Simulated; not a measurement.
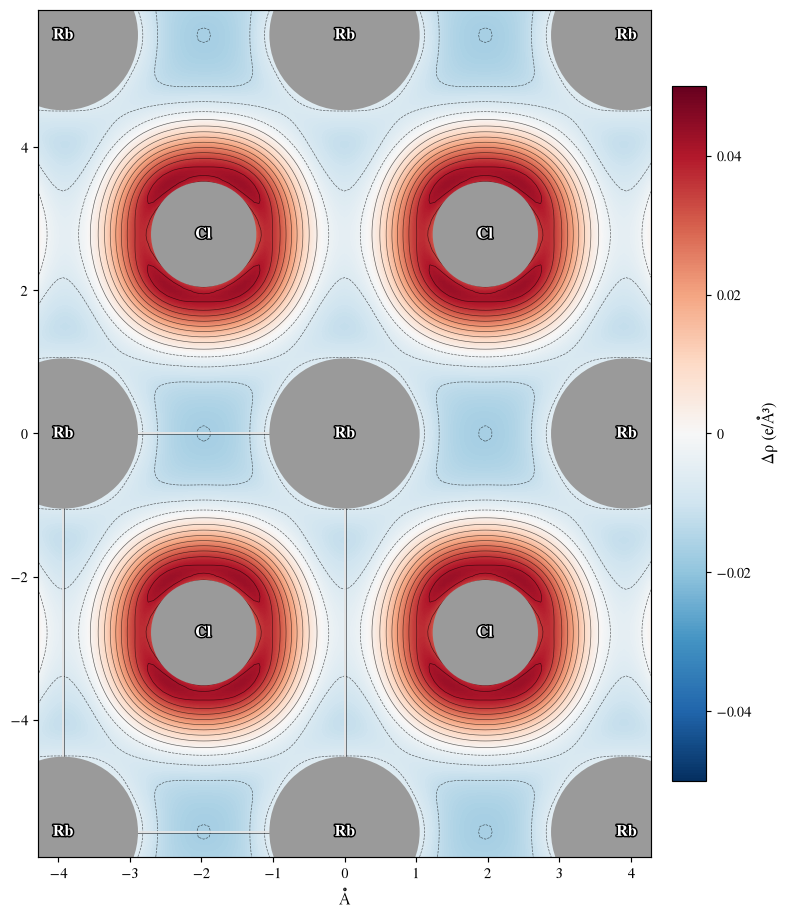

The picture shows: RbCl. Density of the crystal less the sum of free-atom densities: a map on the (101̄) plane of the conventional cell, with grey discs over the atomic cores. Cores are masked to 1.0 Å (Rb) and 0.7 Å (Cl).

Space group Pm-3m. The cell comes from a database of computed structures, not from a measurement.

These are results of DFT PBE, scalar-relativistic, plane waves, PAW, not measurements.

The plotted fields are those of the smooth pseudo-waves, so they aren't physical inside the PAW spheres.

The calculation's input:

```
crystal:
  lattice:
    - [3.93597051, 0.0, 0.0]
    - [0.0, 3.93597051, 0.0]
    - [0.0, 0.0, 3.93597051]
  atoms:
    - { symbol: Rb, position: [0.0, 0.0, 0.0] }
    - { symbol: Cl, position: [0.5, 0.5, 0.5] }
basis:
  ecutwfc: 420
  fft_grid_basis: typed
kpoints:
  mp_grid: { grid: [8, 8, 8] }
hamiltonian:
  xc: pbe
scf:
  occupations: { method: gaussian, width: 0.05 }
output:
  forces: true
  stress: true
  eigenvalues: true
  bader: true
  write_density: true
  volumetric_format: npy
  elf: true
```

Command:

```sh
dft run input.yaml --threads 1 --pin off --max-ram 2560MiB --backend cpu --events-out ev --progress --plain --runs-dir out
```

The picture shows the conventional cell (a = 3.94 Å, b = 3.94 Å, c = 3.94 Å, α = 90.00°, β = 90.00°, γ = 90.00°).

> Read the map: where is density gained and where lost?

Cl–Rb (3.41 Å): Δρ is about zero at the midpoint, so little or no bond charge builds up halfway. Over the whole cell, outside the masked cores, the largest gain, 0.04 e/Å³, lies 0.9 Å from a chlorine nucleus, and the largest loss, 0.017 e/Å³, lies 2.0 Å from a rubidium nucleus. In all about 0.18 e an atom is rearranged against the free atoms. Bader charges: Rb +0.84 and Cl −0.84 e.

> Does the calculation give a gap?

It is gapped, with a Kohn–Sham gap of 5.0 eV at the computed k-points.

The run behind this (2 atoms in its input) took 25 s of wall time on one thread of AMD EPYC 7571. The host was shared, so the time is rough. The program was a development build.
